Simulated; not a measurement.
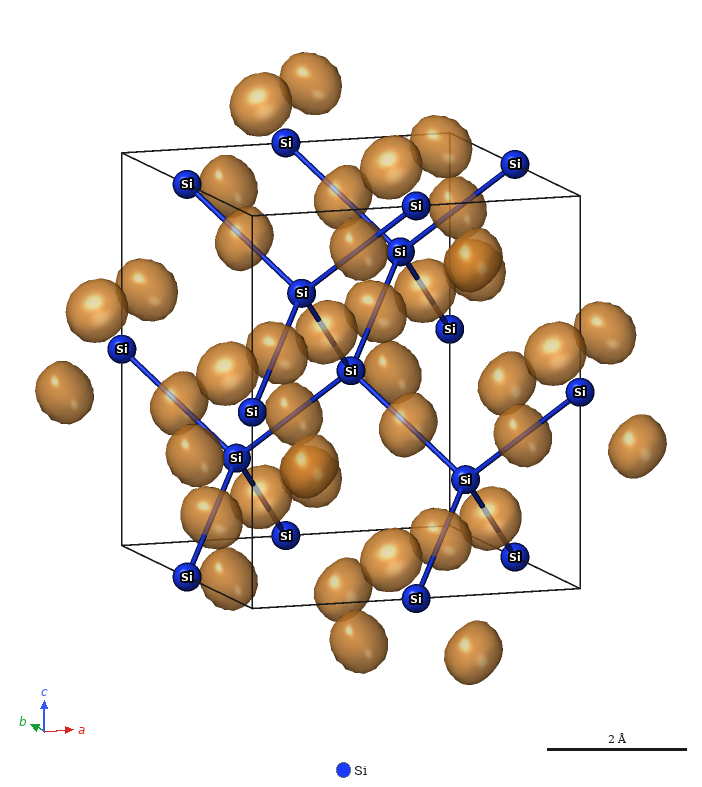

Figure 1: Si. Isosurface of the ELF at 0.9 (orange), seen slightly off an axis. Only the valence region is drawn (cores and ρ < 0.01 e/Å³ removed). Sticks mark near contacts.

Space group Fddd; changed on purpose from its base cell (strain +e along x and -e along y -0.0550, strain +e along z and -e/2 along x and y +0.0525); PAW files of the earlier set (soft_1).

The calculation used an electronic-structure code, DFT PBE, scalar-relativistic, plane waves, PAW.

Core electrons are frozen (PAW), and the valence fields are smoothed inside the atomic spheres.

Identify the bonds, lone pairs and shells in this picture.

Answer. The surface consists of 16 regions between bonded Si–Si atoms, counted in one cell of 8 atoms. Regions shared between cells count once. Profiles from the grid: Si–Si (2.37 Å): the ELF peaks at about 0.95 between the atoms.

Does the calculation make it a metal, or give it a gap?

Answer. It has no gap at the Fermi level at this level of theory.

Run time: the PBE single point behind this (2 atoms in its input) took 0.99 s of wall time on one thread of AMD EPYC 9R45 (Zen 5), with a peak memory of 0.36 GiB. The host was shared, so the time is rough. The program was a development build.
